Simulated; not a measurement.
# Mending a single-point calculation on LaF₃

System: LaF₃ (4 atoms in the cell).
Method of run 1: DFT, PBE, all-electron datasets made for the crystal.

The structure derives from an entry of the Crystallography Open Database. Text and figures count atoms from 1; the logs count them from 0 in places.

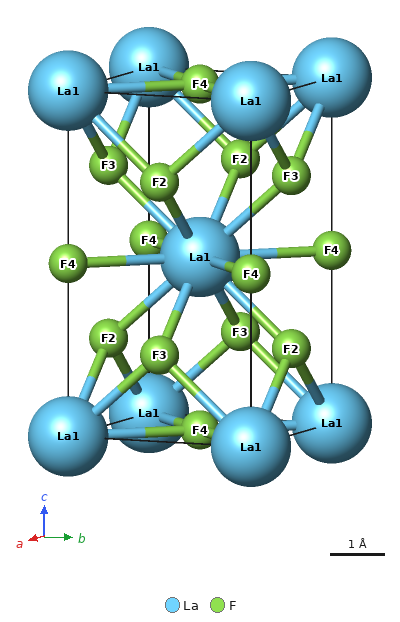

**Figure 1.** The structure (ball-and-stick view of the cell 2 times as large as that of the calculation, set on its symmetry axes, seen slightly off an axis; atoms are numbered from 1 in the order of the input).

## Input, run 1
```yaml
crystal:
  lattice:
    - [-1.8845, 1.8845, 3.288]
    - [1.8845, -1.8845, 3.288]
    - [1.8845, 1.8845, -3.288]
  atoms:
    - { symbol: La, position: [0.0, 0.0, 0.0] }
    - { symbol: F, position: [0.25, 0.75, 0.5] }
    - { symbol: F, position: [0.75, 0.25, 0.5] }
    - { symbol: F, position: [0.5, 0.5, 0.0] }
kpoints:
  mp_grid: { grid: [9, 9, 9] }
  band_path:
    path:
      - [0.0, 0.0, 0.0]
      - [0.0, 0.0, 0.5]
      - [0.25, 0.25, 0.25]
      - [0.0, 0.5, 0.0]
      - [0.0, 0.0, 0.0]
      - [0.5, 0.5, -0.5]
      - [0.3321237315, 0.6678762685, -0.3321237315]
      - [-0.3321237315, 0.3321237315, 0.3321237315]
      - [0.0, 0.0, 0.0]
    npoints: 8
scf:
  occupations: { method: fermi_dirac, width: 0.3 }
  n_extra_bands: 0
  max_iter: 75
hamiltonian:
  xc: pbe
  pseudopotentials: { kind: all_electron, datasets: crystal }
output:
  forces: true
  stress: true
  eigenvalues: true
  efg: { contact_densities: true }
```

Command:
```bash
dft run input.yaml --threads 1 --pin off --max-ram 3072MiB --backend cpu --events-out ev --progress --plain --runs-dir out
```

Hardware: 1 thread of AMD EPYC (Zen 3), 16 GiB of memory available, shared host.

## Output (run 1)
```
Error: inconsistent input (scf.n_extra_bands, scf.occupations.method): n_bands = 16 leaves no empty band above the 16 bands per channel that the deck's 32 electrons occupy, and the occupations search for the Fermi level (a smearing at a finite width, or tetrahedra): a level found among occupied bands alone can fill a metal as an insulator; raise scf.n_extra_bands until at least 17 bands are solved (omitted, it auto-derives to 22) (see scf.n_extra_bands in the input reference)
```

### What should be changed in this input?

This input holds a deliberate fault: too few bands (`scf.n_extra_bands` and `scf.occupations`). Smearing needs empty bands above the Fermi level. The program refused the input: “inconsistent input (scf.n_extra_bands, scf.occupations.method): n_bands = 16 leaves no empty band above the 16 bands per channel that the deck's 32 electrons occupy, and the occupations search for the Fermi level (a smearing at a finite width, or tetrahedra): a level found among occupied bands alone can fill a metal as an insulator …”

A run of the same system that converges differs from this input as follows (lines with − go, lines with + come):
```diff
-  occupations: { method: fermi_dirac, width: 0.3 }
-  n_extra_bands: 0
-  max_iter: 75
+  occupations: { method: fermi_dirac, width: 0.01 }
```

## Output, shortened to warnings, some set-up lines, iterations and results (run 2)
```
Basis set: ecut = 540 eV, 1285 PW (Γ), exchange–correlation on 72×72×72 points (8 copies of the dense FFT grid, shifted against one another)
Symmetry: 16 space group operations
k-points: 75 of 729
Initial density: superposition of atomic densities (neutral atoms: chi_scale 0, normalization atom)
[...]
SCF iter   1: F=—  HF=-239273.812673 eV  |F-HF|=—  |Δ(HF+E_count)|=         —  Δρ=1.14e-1  dr2=5.91e0  ethr=1.90e-2  ⟨swp⟩=2.6  Hψ=7720  notcnv=0
SCF iter   2: F=—  HF=-239272.463170 eV  |F-HF|=—  |Δ(HF+E_count)|=    1.35e0  Δρ=6.18e-2  dr2=1.20e0  ethr=1.85e-2  ⟨swp⟩=4.9  Hψ=4932  notcnv=0  defer=7
SCF iter   3: F=—  HF=-239271.977104 eV  |F-HF|=—  |Δ(HF+E_count)|=   4.86e-1  Δρ=1.40e-2  dr2=8.97e-2  ethr=2.75e-4  ⟨swp⟩=5.5  Hψ=8673  notcnv=2  defer=61
SCF iter   4: F=—  HF=-239272.004302 eV  |F-HF|=—  |Δ(HF+E_count)|=   2.72e-2  Δρ=4.42e-3  dr2=1.18e-2  ethr=2.75e-4  ⟨swp⟩=5.3  Hψ=4390  notcnv=0  defer=46
SCF iter   5: F=—  HF=-239272.001512 eV  |F-HF|=—  |Δ(HF+E_count)|=   2.79e-3  Δρ=1.94e-3  dr2=2.47e-3  ethr=3.68e-5  ⟨swp⟩=5.4  Hψ=4010  notcnv=0  defer=73
SCF iter   6: F=—  HF=-239272.000833 eV  |F-HF|=—  |Δ(HF+E_count)|=   6.79e-4  Δρ=9.20e-4  dr2=3.54e-4  ethr=7.72e-6  ⟨swp⟩=5.7  Hψ=5268  notcnv=0  defer=60
SCF iter   7: F=—  HF=-239272.000721 eV  |F-HF|=—  |Δ(HF+E_count)|=   1.12e-4  Δρ=2.58e-4  dr2=3.01e-5  ethr=1.11e-6  ⟨swp⟩=4.9  Hψ=4012  notcnv=0  defer=48
SCF iter   8: F=—  HF=-239272.000600 eV  |F-HF|=—  |Δ(HF+E_count)|=   1.21e-4  Δρ=1.45e-4  dr2=1.34e-5  ethr=9.40e-8  ⟨swp⟩=4.5  Hψ=4738  notcnv=0  defer=30
SCF iter   9: F=—  HF=-239272.000599 eV  |F-HF|=—  |Δ(HF+E_count)|=   1.41e-6  Δρ=6.78e-5  dr2=2.97e-6  ethr=4.19e-8  ⟨swp⟩=2.4  Hψ=2788  notcnv=0  defer=23
SCF iter  10: F=-239272.000598 eV  HF=-239272.000598 eV  |F-HF|=7.93e-8  |Δ(HF+E_count)|=   3.19e-7  Δρ=1.25e-5  dr2=9.85e-8  ethr=9.28e-9  ⟨swp⟩=4.3  Hψ=3696  notcnv=0  …
SCF 1 converged in 10 iterations: F = -239272.000598 eV  dr2 = 9.85e-8
  Residual-converged pass: ⟨swp⟩=7.0  Hψ=6660  notcnv=0  max |occ|·‖R‖ = 6.6e-6 eV (tolerance 6.7e-6 eV)  dr2=8.96e-8  dr2_onsite=3.89e-8  max |Δocc| = 0.0e0
NSCF: frozen V_eff on 65 k-points
SCF converged after 10 iterations
Free energy (F): -239272.000598 eV
Harris-Foulkes:  -239272.000598 eV  (|F-HF|=7.93e-8)
Internal energy: -239272.000598 eV  (E = F + TS)
E sigma→0 (E₀):  -239272.000598 eV
Past the cutoff: the bands carry plane waves up to 1.75 times it, of which those up to 1.5 times it add -0.000059 eV an atom, each by itself; the spheres take 0.000029 eV an atom off the energy for waves past 1.75 times it
By the cutoff:   a pressure is off by up to 0.004 GPa (1.2 times the spheres' own share and the shells' term, over an atom's volume, and 0.004 GPa: a bound that held against runs at twice the plane waves)
Past the cutoffs: a stress includes 0.0006 GPa for waves and charges beyond them, in addition to the slope of what the spheres take
In the spheres:  the bands' charges fall short by 4.9e-7 e at most (sound up to 1e-3)
Fermi energy:    14.138549 eV
--- Per-component energies (eV) ---
  E_band       = 71.751297
  E_kinetic    = 526.917737
  E_local      = -811.476103  (includes V_loc(G=0)·N_el)
  E_nonlocal   = -198.162942
  E_hartree    = 530.540915
  E_xc         = -246.256568
  E_vxc        = -314.148281  (∫ρ·V_xc dr)
  E_paw        = -239926.357766  (= ΣΔE_a)
  E_vpaw       = -3447.124117  (= ΣTr[D̂ρ^β])
  E_ewald      = -2401.874096
  E_smearing   = -0.000000  (= −TS)
  E_closure    = 3254.668223  (closes the sum)
  Σ components = -239272.000598   (vs F -239272.000598, Δ=0.00e0)
  The terms above E_closure are by the made datasets' own strengths, without shells solved beside the bands.
--- Forces (eV/Å), atoms counted from 1 ---
  atom   1  La    -0.00000000     0.00000000    -0.00000000
  atom   2  F      0.00000000     0.00000000     0.00000000
  atom   3  F      0.00000000     0.00000000     0.00000000
  atom   4  F     -0.00000000     0.00000000    -0.00000000
  max |Σ_I F_I| component: 2.76e-30 eV/Å
--- Stress (GPa, compression-positive) ---
       11.412980       0.000000       0.000000
        0.000000      11.412980       0.000000
       -0.000000       0.000000      11.012637
  P = ⅓ Tr σ = 11.2795 GPa (112.795 kbar)
--- PAW observables at the nuclei: V_zz in 10²¹ V/m², potentials from the cell's mean, atoms counted from 1 ---
  atom   1  La V_zz =    -3.123708   η = 0.0000   by run symmetry: allowed
            electrostatic potential = -9877.231342 V   contact ρ = 2246642.849350 e/Å³
  atom   2  F  V_zz =    +2.464621   η = 0.0000   by run symmetry: allowed
            electrostatic potential = -744.566309 V   contact ρ = 3128.296612 e/Å³
[...]
```

## The two runs side by side

| quantity | run 1 | run 2 |
| --- | --- | --- |
| outcome | refused | converged |
| free energy per atom (eV) | – | −59818.0001 |
| gap on the mesh (eV) | – | 5.42 |
| pressure (GPa) | – | 11.28 |
| volume per atom (Å³) | – | 11.68 |
| largest force (eV/Å) | – | 0.000 |
| SCF iterations | – | 10 |
| irreducible k-points | – | 75 |
| plane waves at Γ | – | 1285 |

Notes on run 2: Warnings of the run: the field gradients leave out spin–orbit coupling; some printed levels are not accurate. The cell is under a pressure of 11.3 GPa at this level, so it is not at its equilibrium volume.
